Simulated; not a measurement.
Given this structure:

```cif
data_structure
_symmetry_space_group_name_H-M 'P 1'
_symmetry_Int_Tables_number 1
_cell_length_a 3.3209
_cell_length_b 3.3209
_cell_length_c 22.8166
_cell_angle_alpha 90.000
_cell_angle_beta 90.000
_cell_angle_gamma 120.000
_cell_volume 217.92
loop_
_atom_site_label
_atom_site_type_symbol
_atom_site_fract_x
_atom_site_fract_y
_atom_site_fract_z
_atom_site_occupancy
W1 W 0.66667 0.33333 0.00011 1
Se1 Se 0.33333 0.66667 0.07366 1
Se2 Se 0.00000 0.00000 0.25990 1
W2 W 0.33333 0.66667 0.33345 1
Se3 Se 0.00000 0.00000 0.40699 1
Se4 Se 0.66667 0.33333 0.59323 1
W3 W 0.00000 0.00000 0.66678 1
Se5 Se 0.66667 0.33333 0.74032 1
Se6 Se 0.33333 0.66667 0.92657 1
```

Describe what this structure looks like.

The solid is WSe2. The lattice is rhombohedral (trigonal R) and the space group R3m (No. 160). There are 9 atoms in the cell: 3 W, 6 Se. Each W is bonded to six Se in a trigonal prismatic arrangement at 2.55 Å. Each Se is bonded to three W in a trigonal pyramidal arrangement at 2.55 Å. Some metal-metal contacts may not be counted. The contacts within bonding distance build WSe2 layers parallel to (001).

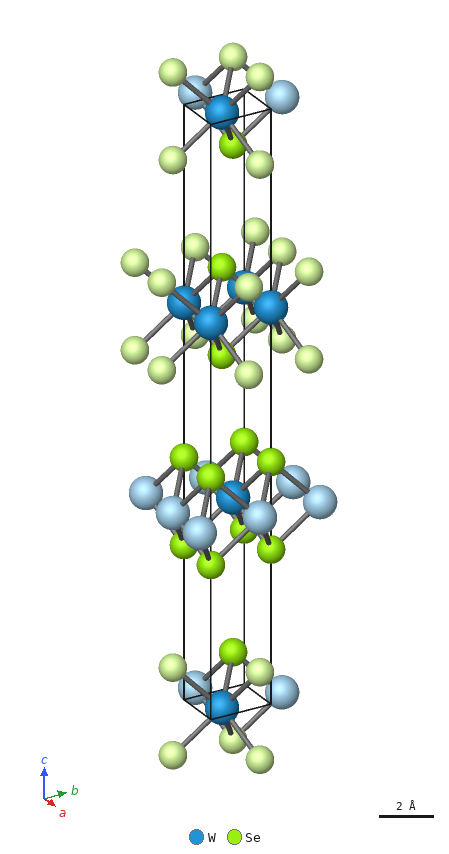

Structure drawing (ball-and-stick), viewed slightly off an axis. The edges of the conventional unit cell are marked. Atoms of adjacent cells appear where they bond to atoms in the box, in fainter colours.

Starting structure: a structure listed in the Materials Project, with elements exchanged, so it need not be a known form of the compound. Earlier steps of the study may have refined or changed the cell and positions. The program was used for an electronic-structure calculation on it.

The run behind this (9 atoms in its input, 2 SCF iterations) took 3.3 min on 2 threads of AMD EPYC 7R43 (Zen 3), with a peak memory of 0.97 GiB. Launch command: `dft run input.yaml --threads 2 --pin off --max-ram 5120MiB --backend cpu --events-out ev --progress --plain --runs-dir out`. The host was shared with other jobs. The program was a development build.
